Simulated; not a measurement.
# Nudged elastic band, with input and output: Si₃₂F (charge −1) (part 2 of 2)

Si₃₂F (defect cell, 33 atoms in the cell, total charge −1); DFT PBE, scalar-relativistic, plane waves, PAW, no spin polarisation; cutoff 420 eV, 2×2×2 k-mesh, Gaussian smearing of 0.02 eV. The structure derives from a Materials Project entry. It belongs to a series of runs on one base structure; here: climbing-image band for the jump of F by 2.37 A.

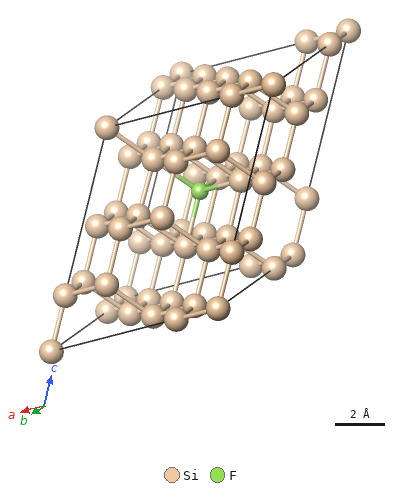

Fig. 1: The structure as given in the input (ball-and-stick view of the cell of the calculation, seen at an oblique angle).

Output, continued:
```
--- Forces (eV/Å), atoms counted from 1 ---
  atom   1  Si     0.00222586    -0.00289726     0.00044898
  atom   2  Si     0.00209549     0.00018898    -0.00290734
  atom   3  Si    -0.00138950    -0.00134217    -0.02224129
  atom   4  Si     0.00467159     0.00462876     0.00033167
  atom   5  Si    -0.00151521    -0.02224268    -0.00138048
  atom   6  Si     0.00264686    -0.00294467    -0.00290248
  atom   7  Si     0.00472903     0.00038345     0.00440665
  atom   8  Si    -0.00297014     0.00244566     0.00040359
  atom   9  Si    -0.01932975    -0.00271650    -0.00262750
  atom  10  Si    -0.00286054     0.00255779    -0.00270166
  atom  11  Si    -0.00285525    -0.00273915     0.00271843
  atom  12  Si     0.01176469     0.01180730     0.01156188
  atom  13  Si    -0.00298682     0.00017621     0.00250014
  atom  14  Si     0.00023650     0.00197399    -0.00314195
  atom  15  Si     0.00013538     0.00464073     0.00436078
  atom  16  Si     0.00026890    -0.00314927     0.00215743
  atom  17  Si    -0.00249930    -0.00017649     0.00298746
  atom  18  Si    -0.00215752     0.00314936    -0.00026924
  atom  19  Si     0.00137929     0.02224295     0.00151517
  atom  20  Si    -0.00040351    -0.00244473     0.00297032
  atom  21  Si     0.00262757     0.00271706     0.01932985
  atom  22  Si    -0.01156197    -0.01180750    -0.01176429
  atom  23  Si    -0.00044840     0.00289676    -0.00222523
  atom  24  Si     0.00270227    -0.00255770     0.00285965
  atom  25  Si    -0.00033153    -0.00462793    -0.00467129
  atom  26  Si     0.00314156    -0.00197508    -0.00023676
  atom  27  Si     0.00290692    -0.00018883    -0.00209589
  atom  28  Si    -0.00271878     0.00273954     0.00285482
  atom  29  Si     0.00290292     0.00294438    -0.00264633
  atom  30  Si    -0.00436136    -0.00464165    -0.00013580
  atom  31  Si     0.02224057     0.00134088     0.00138882
  atom  32  Si    -0.00440598    -0.00038380    -0.00472939
  atom  33  F     -0.00388356    -0.00000026     0.00388413
  max |Σ_I F_I| component: 3.69e-6 eV/Å
--- Band table (eV) ---
  k-point 0: bands = ["-17.7987", "-4.9865", "-4.9865", "-4.9696", "-4.6852", "-3.3996", "-3.3992", "-3.1027", "-3.1027", "-3.0943", "-3.0943", "-3.0943", "-3.0754", "-3.0621", "-3.0619", "-3.0529", "-2.6604", "-0.9160", "-0.9156", "-0.3905", "-0.2804", "-0.2724", "-0.2569", "-0.2569", "-0.2345", "-0.2344", "-0.1964", "-0.1963", "0.0476", "0.9092", "0.9504", "0.9505", "2.2063", "2.2711", "2.2711", "2.2802", "2.5870", "2.5950", "2.5950", "2.6203", "2.6204", "2.6349", "2.6350", "2.6513", "3.0183", "3.0184", "3.0257", "3.1632", "3.8862", "3.8994", "3.8995", "3.9042", "3.9327", "3.9327", "3.9698", "3.9699", "4.0046", "4.2141", "4.6282", "4.6284", "5.3326", "5.3326", "5.3460", "5.3770", "5.3771", "5.4375", "5.7776", "5.7780", "7.5727", "7.5743", "7.5743", "7.5992", "7.5992", "7.6297", "7.6425", "7.6426", "7.7380", "7.7381", "7.8699", "7.9852", "8.1228", "8.1228", "8.1686", "8.5846", "9.5502", "9.5502", "9.5754", "9.5755", "9.5779", "9.6787", "9.8733", "9.8733", "10.4775", "10.4775", "10.4947", "10.5201", "10.5202", "10.5331", "10.5332", "10.5640", "10.6979"]
  k-point 1: bands = ["-17.7987", "-5.4178", "-4.4771", "-4.4628", "-4.4497", "-4.2612", "-3.7310", "-3.7073", "-3.5914", "-3.5193", "-3.3321", "-2.7991", "-2.7853", "-2.7031", "-2.6164", "-1.9016", "-1.7257", "-1.5744", "-1.5355", "-0.7550", "-0.7457", "-0.4335", "-0.4187", "-0.3278", "-0.2226", "-0.2068", "-0.1744", "0.2607", "0.6477", "0.8512", "0.9976", "1.8387", "1.8417", "1.8969", "1.9319", "1.9475", "2.0576", "2.2679", "2.2998", "2.7552", "2.8811", "2.8814", "2.9658", "3.4305", "3.4536", "3.4555", "3.5168", "3.5368", "3.5671", "3.5787", "3.6023", "3.6760", "3.6812", "3.7505", "3.9172", "4.0746", "4.3085", "4.6882", "4.7220", "4.7355", "4.7831", "4.8504", "4.8718", "4.8962", "5.1659", "5.1980", "5.4271", "5.7736", "6.8417", "7.7043", "8.0506", "8.0730", "8.1056", "8.1622", "8.2304", "8.3912", "8.3950", "8.4246", "8.5090", "8.5322", "8.6165", "8.6173", "8.7725", "8.9501", "9.0434", "9.0529", "9.1554", "9.6722", "9.6983", "9.7566", "9.7689", "9.7791", "9.8292", "9.8863", "9.9031", "9.9163", "9.9412", "9.9646", "10.0807", "10.1299", "10.2019"]
  k-point 2: bands = ["-17.7987", "-5.4178", "-4.4771", "-4.4628", "-4.4497", "-4.2612", "-3.7311", "-3.7071", "-3.5914", "-3.5194", "-3.3321", "-2.7992", "-2.7852", "-2.7031", "-2.6165", "-1.9018", "-1.7255", "-1.5744", "-1.5355", "-0.7550", "-0.7458", "-0.4334", "-0.4188", "-0.3278", "-0.2226", "-0.2068", "-0.1743", "0.2607", "0.6475", "0.8512", "0.9978", "1.8387", "1.8416", "1.8969", "1.9318", "1.9475", "2.0576", "2.2677", "2.2998", "2.7552", "2.8812", "2.8814", "2.9657", "3.4305", "3.4536", "3.4555", "3.5166", "3.5368", "3.5671", "3.5786", "3.6024", "3.6761", "3.6812", "3.7505", "3.9173", "4.0748", "4.3085", "4.6882", "4.7220", "4.7356", "4.7830", "4.8505", "4.8718", "4.8961", "5.1657", "5.1980", "5.4269", "5.7740", "6.8416", "7.7043", "8.0505", "8.0730", "8.1057", "8.1621", "8.2305", "8.3912", "8.3950", "8.4247", "8.5090", "8.5321", "8.6166", "8.6172", "8.7725", "8.9501", "9.0434", "9.0529", "9.1554", "9.6722", "9.6983", "9.7567", "9.7689", "9.7791", "9.8295", "9.8862", "9.9030", "9.9163", "9.9412", "9.9646", "10.0809", "10.1299", "10.2019"]
  k-point 3: bands = ["-17.7987", "-5.4178", "-4.4771", "-4.4628", "-4.4497", "-4.2612", "-3.7311", "-3.7071", "-3.5914", "-3.5194", "-3.3321", "-2.7992", "-2.7852", "-2.7031", "-2.6165", "-1.9018", "-1.7255", "-1.5744", "-1.5355", "-0.7550", "-0.7458", "-0.4334", "-0.4188", "-0.3278", "-0.2226", "-0.2068", "-0.1743", "0.2607", "0.6475", "0.8512", "0.9978", "1.8387", "1.8416", "1.8969", "1.9318", "1.9475", "2.0576", "2.2677", "2.2998", "2.7552", "2.8812", "2.8814", "2.9657", "3.4305", "3.4536", "3.4555", "3.5166", "3.5368", "3.5671", "3.5786", "3.6024", "3.6761", "3.6812", "3.7505", "3.9173", "4.0748", "4.3085", "4.6882", "4.7220", "4.7356", "4.7830", "4.8505", "4.8718", "4.8961", "5.1657", "5.1980", "5.4269", "5.7740", "6.8416", "7.7043", "8.0505", "8.0730", "8.1057", "8.1621", "8.2305", "8.3912", "8.3950", "8.4247", "8.5090", "8.5321", "8.6166", "8.6172", "8.7725", "8.9501", "9.0434", "9.0529", "9.1554", "9.6722", "9.6983", "9.7567", "9.7689", "9.7791", "9.8295", "9.8862", "9.9030", "9.9163", "9.9412", "9.9646", "10.0809", "10.1299", "10.2019"]
this run last wrote the band of iteration 3 to [file]
--- NEB band (7 images, 3 band iterations, 112 SCF iterations) ---
  forward barrier  = 0.606095 eV
  backward barrier = 0.606095 eV
  lagrangian_above_aufbau_ev (what the smearing adds, to first order; not taken off the barriers): saddle image -0.000000 eV, end points +0.000000 and +0.000000 eV
  climbing image's point = of an order that was not read
  energies are F+E_penalty+E_count in eV, relative to image 0
  image     s (Å)  Δ vs image 0  max|band force component| (eV/Å)
      0    0.0000      0.000000                                 —
      1    0.4020      0.133955                          1.160e-2
      2    0.8041      0.439157                          1.718e-2
  *   3    1.2065      0.606095                          2.224e-2
      4    1.6088      0.439156                          1.717e-2
      5    2.0109      0.133955                          1.160e-2
      6    2.4129      0.000000                                 —
  climbing-image geometry (image 3):
  cell:  # Å, volume = 654.7029 Å³
    - [5.470093659, -5.470093659, -5.470093659]
    - [-5.470093659, -5.470093659, 5.470093659]
    - [-5.470093659, 5.470093659, -5.470093659]
  atoms:
    - { symbol: Si, position: [0.5000848905273678, 0.7508893894345341, -0.0011813638878261368] }
    - { symbol: Si, position: [0.5000714686521567, -0.0011905288395430147, 0.7508851475119703] }
    - { symbol: Si, position: [0.4996930711086947, 0.24294451059318245, 0.49968473428945664] }
    - { symbol: Si, position: [0.24812136283324507, 0.7529430477260138, 0.2481325045434051] }
    - { symbol: Si, position: [0.49965452497493396, 0.4996616312466659, 0.24294946630877734] }
    - { symbol: Si, position: [0.25296877694516073, 0.0019814605993081214, 0.0019708378628849055] }
    - { symbol: Si, position: [0.2481104299814847, 0.24814417028710917, 0.7528935955469069] }
    - { symbol: Si, position: [-0.0011930598291186173, 0.750890853060641, 0.5000830395242379] }
    - { symbol: Si, position: [0.24290798050383364, 0.49969947671420156, 0.49968404650242654] }
    - { symbol: Si, position: [0.0019807666439353583, 0.0019908897079163462, 0.2529900349083356] }
    - { symbol: Si, position: [0.001974424177593817, 0.2529887802518485, 0.001973949414577028] }
    - { symbol: Si, position: [0.7490961836874193, 0.7491121921386963, 0.7491000220905906] }
    - { symbol: Si, position: [-0.0011965944220185126, 0.5000809006487017, 0.7508798971035933] }
    - { symbol: Si, position: [0.7508575355829576, -0.0011966845082667238, 0.5000729259757049] }
    - { symbol: Si, position: [0.7528965011696567, 0.24811820622561445, 0.24809562580457198] }
    - { symbol: Si, position: [0.7508507933271374, 0.5000842026596151, -0.00119103822604677] }
    - { symbol: Si, position: [0.2499191074648942, 0.7511966117708857, -0.0008798752440501434] }
    - { symbol: Si, position: [0.24991580341959185, 0.9991492121352192, 0.7511910494026162] }
    - { symbol: Si, position: [0.2503383875137101, 0.2503454861532111, 0.5070505122486915] }
    - { symbol: Si, position: [-0.0008908399282539503, 0.7511930733371062, 0.24991697213248487] }
    - { symbol: Si, position: [0.250300548846393, 0.5070920299431249, 0.25031597114381027] }
    - { symbol: Si, position: [1.0008878049632002, 1.0009038123758822, 1.0008999816930828] }
    - { symbol: Si, position: [-0.0008893771406880413, 0.24991510781583037, 0.7511813737043368] }
    - { symbol: Si, position: [0.7480091116119832, 0.7480192420303463, 0.4970099690971843] }
    - { symbol: Si, position: [-0.002943048019698019, 0.5018786355048214, 0.5018675016375724] }
    - { symbol: Si, position: [0.7511966864875687, 0.9991424572173971, 0.2499270831950147] }
    - { symbol: Si, position: [0.7511905351637687, 0.24992853046649421, -0.0008851361883199793] }
    - { symbol: Si, position: [0.4970112264491824, 0.7480255935326006, 0.7480260677538415] }
    - { symbol: Si, position: [0.7480185425934868, 0.4970312197870749, 0.7480291711051753] }
    - { symbol: Si, position: [0.5018817734879296, 0.9971034802171952, 0.5019043741935283] }
    - { symbol: Si, position: [0.5070554691598999, 0.25030693032454476, 0.2503152652997603] }
    - { symbol: Si, position: [0.5018558185600964, 0.5018895715946714, -0.0028936225757373504] }
    - { symbol: F, position: [0.3751236220024945, 0.37487627934735634, 0.37499991612744255] }
```

The last band as extended XYZ (Å, eV, eV/Å):
```
33
Lattice="5.4701 -5.4701 -5.4701 -5.4701 -5.4701 5.4701 -5.4701 5.4701 -5.4701" Properties=species:S:1:pos:R:3:forces:R:3 image=0 energy=-21146.64020
Si   -1.3768   -6.8343    1.3645   -0.0004  -0.0009  -0.0020
Si   -1.3767    1.3644   -6.8343   -0.0005  -0.0019  -0.0009
Si   -1.3803   -1.3807   -4.0898    0.0040   0.0048  -0.0041
Si   -4.1058   -4.1057    1.3767    0.0009  -0.0018   0.0006
Si   -1.3801   -4.0900   -1.3806    0.0035  -0.0033   0.0043
Si    1.3771   -1.3635   -1.3636   -0.0003   0.0000  -0.0001
Si   -4.1059    1.3769   -4.1057    0.0011   0.0006  -0.0018
Si   -6.8345   -1.3778    1.3644    0.0004   0.0029  -0.0006
Si   -4.0918   -1.3782   -1.3784    0.0004  -0.0002  -0.0002
Si   -1.3644    1.3768   -1.3642    0.0018   0.0006  -0.0010
Si   -1.3645   -1.3643    1.3768    0.0019  -0.0009   0.0006
Si   -4.0895   -4.0900   -4.0900   -0.0045  -0.0033  -0.0036
Si   -6.8344    1.3644   -1.3778    0.0004  -0.0005   0.0029
Si    1.3636   -1.3770   -6.8337    0.0000   0.0004   0.0000
Si    1.3779   -4.1057   -4.1057   -0.0031  -0.0005  -0.0006
Si    1.3636   -6.8337   -1.3771    0.0001   0.0000   0.0004
Si   -2.7351   -5.4701    2.7347   -0.0015   0.0001   0.0007
Si   -8.2051   -2.7353   -0.0001   -0.0015   0.0008   0.0002
Si   -2.7353    0.0384   -2.7348   -0.0003   0.0026   0.0003
Si   -5.4700   -2.7353    2.7350   -0.0002   0.0008   0.0015
Si   -2.7353   -2.7348    0.0381   -0.0004   0.0003   0.0031
Si   -5.4643   -5.4634   -5.4634    0.0011  -0.0020  -0.0020
Si   -5.4700    2.7351   -2.7354   -0.0001   0.0015   0.0008
Si   -2.7352   -5.5098   -2.7349   -0.0001   0.0009   0.0002
Si   -5.4650   -0.0051   -0.0050   -0.0012   0.0014   0.0012
Si   -2.7348   -8.2050   -0.0001   -0.0006   0.0013   0.0002
Si    2.7353   -5.4701   -2.7350   -0.0006   0.0001   0.0013
Si   -5.5082   -2.7348   -2.7348   -0.0030   0.0002   0.0004
Si   -2.7353   -2.7349   -5.5100    0.0000   0.0001   0.0012
Si   -5.4769   -5.4761    0.0068    0.0017  -0.0013  -0.0018
Si    0.0399   -2.7348   -2.7348   -0.0012   0.0000   0.0000
Si   -0.0067   -5.4634   -0.0058    0.0019  -0.0020  -0.0011
F    -2.7336   -2.7359   -2.7365    0.0002  -0.0008  -0.0002
33
Lattice="5.4701 -5.4701 -5.4701 -5.4701 -5.4701 5.4701 -5.4701 5.4701 -5.4701" Properties=species:S:1:pos:R:3:forces:R:3 image=3 energy=-21146.03410
Si   -1.3655   -6.8494    1.3784    0.0022  -0.0029   0.0004
Si   -1.3655    1.3785   -6.8494    0.0021   0.0002  -0.0029
Si   -1.3289   -1.3290   -4.1378   -0.0014  -0.0013  -0.0222
Si   -4.1187   -4.1186    1.4041    0.0047   0.0046   0.0003
Si   -1.3290   -4.1374   -1.3289   -0.0015  -0.0222  -0.0014
Si    1.3621   -1.3838   -1.3837    0.0026  -0.0029  -0.0029
Si   -4.1186    1.4038   -4.1182    0.0047   0.0004   0.0044
Si   -6.8495   -1.3654    1.3785   -0.0030   0.0024   0.0004
Si   -4.1380   -1.3288   -1.3286   -0.0193  -0.0027  -0.0026
Si   -1.3839    1.3622   -1.3838   -0.0029   0.0026  -0.0027
Si   -1.3839   -1.3839    1.3623   -0.0029  -0.0027   0.0027
Si   -4.0977   -4.0977   -4.0976    0.0118   0.0118   0.0116
Si   -6.8494    1.3784   -1.3653   -0.0030   0.0002   0.0025
Si    1.3784   -1.3653   -6.8493    0.0002   0.0020  -0.0031
Si    1.4041   -4.1185   -4.1183    0.0001   0.0046   0.0044
Si    1.3782   -6.8492   -1.3652    0.0003  -0.0031   0.0022
Si   -2.7372   -5.4810    2.7468   -0.0025  -0.0002   0.0030
Si   -8.2075   -2.7234   -0.0107   -0.0022   0.0031  -0.0003
Si   -2.7737    0.0348   -2.7736    0.0014   0.0222   0.0015
Si   -5.4810   -2.7372    2.7469   -0.0004  -0.0024   0.0030
Si   -2.7739   -2.7738    0.0354    0.0026   0.0027   0.0193
Si   -5.4751   -5.4750   -5.4749   -0.0116  -0.0118  -0.0118
Si   -5.4810    2.7468   -2.7371   -0.0004   0.0029  -0.0022
Si   -2.7187   -5.4647   -2.7186    0.0027  -0.0026   0.0029
Si   -5.5067    0.0160    0.0162   -0.0003  -0.0046  -0.0047
Si   -2.7234   -8.2074   -0.0108    0.0031  -0.0020  -0.0002
Si    2.7468   -5.4811   -2.7371    0.0029  -0.0002  -0.0021
Si   -5.4648   -2.7187   -2.7187   -0.0027   0.0027   0.0029
Si   -2.7189   -2.7187   -5.4647    0.0029   0.0029  -0.0026
Si   -5.4544   -5.4541   -0.0366   -0.0044  -0.0046  -0.0001
Si    0.0352   -2.7736   -2.7737    0.0222   0.0013   0.0014
Si    0.0156   -5.5064    0.0160   -0.0044  -0.0004  -0.0047
F    -2.0499   -2.0513   -2.0526   -0.0039   0.0000   0.0039
33
Lattice="5.4701 -5.4701 -5.4701 -5.4701 -5.4701 5.4701 -5.4701 5.4701 -5.4701" Properties=species:S:1:pos:R:3:forces:R:3 image=6 energy=-21146.64020
Si   -1.3672   -6.8377    1.3674   -0.0008  -0.0015   0.0001
Si   -1.3676    1.3676   -6.8379   -0.0013  -0.0001   0.0006
Si   -1.3677   -1.3677   -4.1425    0.0000   0.0000   0.0012
Si   -4.0976   -4.0975    1.3625   -0.0012  -0.0014   0.0012
Si   -1.3678   -4.1409   -1.3672   -0.0003  -0.0026   0.0003
Si    1.4074   -1.3677   -1.3673   -0.0012  -0.0001   0.0000
Si   -4.0967    1.3609   -4.0959    0.0011   0.0020  -0.0019
Si   -6.8376   -1.3672    1.3674   -0.0015  -0.0008   0.0002
Si   -4.1407   -1.3678   -1.3672   -0.0031  -0.0003   0.0004
Si   -1.3677    1.4072   -1.3673   -0.0002  -0.0009   0.0001
Si   -1.3678   -1.3678    1.4057   -0.0004  -0.0002   0.0030
Si   -4.1093   -4.1092   -4.1084    0.0020   0.0020  -0.0011
Si   -6.8373    1.3675   -1.3675   -0.0007  -0.0001   0.0015
Si    1.3676   -1.3676   -6.8379   -0.0002  -0.0013   0.0006
Si    1.3607   -4.0966   -4.0958    0.0018   0.0013  -0.0017
Si    1.3676   -6.8374   -1.3675   -0.0002  -0.0008   0.0015
Si   -2.7247   -5.4670    2.7319   -0.0029   0.0005  -0.0004
Si   -8.1955   -2.7390    0.0039   -0.0004   0.0000  -0.0001
Si   -2.7220   -0.0126   -2.7225   -0.0043   0.0033  -0.0035
Si   -5.4670   -2.7248    2.7319    0.0006  -0.0029  -0.0004
Si   -2.7242   -2.7243   -0.0108    0.0002   0.0002  -0.0004
Si   -5.4826   -5.4827   -5.4832    0.0036   0.0033   0.0045
Si   -5.4670    2.7318   -2.7258    0.0020   0.0009   0.0004
Si   -2.7384   -5.4794   -2.7382    0.0010  -0.0006  -0.0018
Si   -5.4793    0.0031    0.0033   -0.0006   0.0018  -0.0009
Si   -2.7389   -8.1956    0.0039    0.0000  -0.0004   0.0000
Si    2.7317   -5.4670   -2.7258    0.0009   0.0019   0.0005
Si   -5.4793   -2.7383   -2.7381   -0.0006   0.0009  -0.0019
Si   -2.7390   -2.7390   -5.4797    0.0001   0.0000   0.0003
Si   -5.4669   -5.4670   -0.0104    0.0006   0.0005   0.0031
Si   -0.0128   -2.7218   -2.7222    0.0041  -0.0048  -0.0040
Si    0.0032   -5.4794    0.0033    0.0018  -0.0006  -0.0011
F    -1.3661   -1.3667   -1.3689    0.0002   0.0008  -0.0002
```

Key numbers:

```json
{"quantity": "outcome", "value": "converged"}
{"quantity": "barrier, forward", "value": "0.606 eV"}
{"quantity": "barrier, backward", "value": "0.606 eV"}
{"quantity": "electrons treated", "value": "136"}
{"quantity": "wall time", "value": "2.2 min (CPU time 6.2 min)"}
{"quantity": "peak memory", "value": "2.9 GiB"}
```

Notes:

The order of the saddle point was not checked.

Hardware used: 4 threads of AMD EPYC 9R14 (Zen 4). The host was shared with other jobs. The program was a development build.
